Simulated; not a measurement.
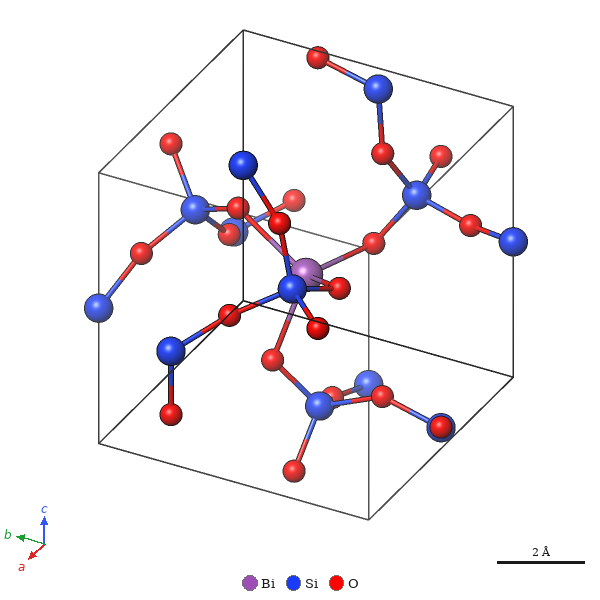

Ball-and-stick drawing of the structure, looking from a general direction. The supercell is drawn as a box. The host is SiO$_{2}$, in a cell of 24 sites, and the cell carries a charge of -1.

How does this supercell depart from the perfect host?

Bismuth on a silicon site (a substitutional impurity). It is bonded to four O in a tetrahedral arrangement at about 2.2 Å.

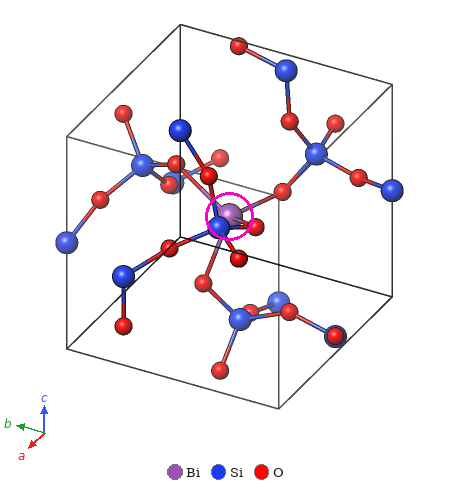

The same cell with a ring at the defect's site.

The atoms were relaxed in the host's cell with the program, DFT PBEsol, scalar-relativistic, plane waves, PAW.

The PBEsol relaxation behind this (24 atoms in its input) took 9.6 s on 8 threads of Arm Neoverse V2, with a peak memory of 0.56 GiB. The machine was shared with other jobs. The program was a development build.
